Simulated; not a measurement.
AlN

Input file:

```
crystal:
  lattice:
    - [-0.164597899, 2.0087898515, 2.0087898515]
    - [2.0087898515, -0.164597899, 2.0087898515]
    - [2.0087898515, 2.0087898515, -0.164597899]
  atoms:
    - { symbol: Al, position: [0.5, 0.5, 0.5] }
    - { symbol: "N", position: [0.0, 0.0, 0.0] }
basis:
  ecutwfc: 520.0
kpoints:
  mp_grid: { grid: [10, 10, 10] }
hamiltonian:
  xc: pbe
  pseudopotentials: { kind: paw, paw: { folder: soft_1 } }
scf:
  occupations: { method: gaussian, width: 0.05 }
output:
  forces: true
  stress: true
  eigenvalues: true
  write_density: true
  write_potential: true
  elf: true
  volumetric_format: npy
```

Launched as:

```sh
dft run input.yaml --threads 1 --pin off --max-ram 2048MiB --backend cpu --events-out ev --progress --plain --runs-dir out
```

Below, planes, directions and counts refer to the conventional cell (a = 3.07 Å, b = 3.07 Å, c = 6.67 Å, α = 90.00°, β = 90.00°, γ = 120.00°).

Space group R-3m; a cell that goes back to a database of computed crystals (as listed there, or changed since), not necessarily the ambient phase; computed pressure about −15 GPa in this cell; PAW files of the earlier set (soft_1).

Theory: DFT PBE, scalar-relativistic, plane waves, PAW.

Q: What can the converged valence pseudo-density and electron localisation function tell about the bonding?

A: Al–N (2.09 Å): the density is about 0.46 e/Å³ at the midpoint; the ELF peaks at about 0.85 in the valence shell of N, 0.8 Å from its nucleus, and is about 0.80 at the midpoint.

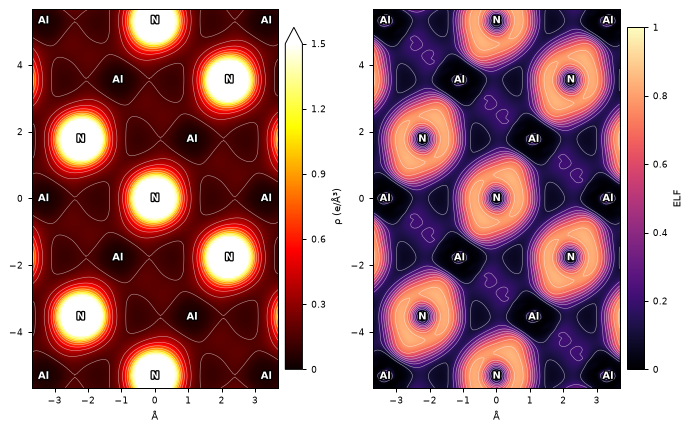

Computed valence pseudo-density and electron localisation function on the (110) plane of the conventional cell, in this order. 

The PBE single point behind this (2 atoms in its input) took 3.9 s of wall time on one thread of Arm Neoverse N1, with a peak memory of 0.28 GiB. The host was shared, and the program was a development build.
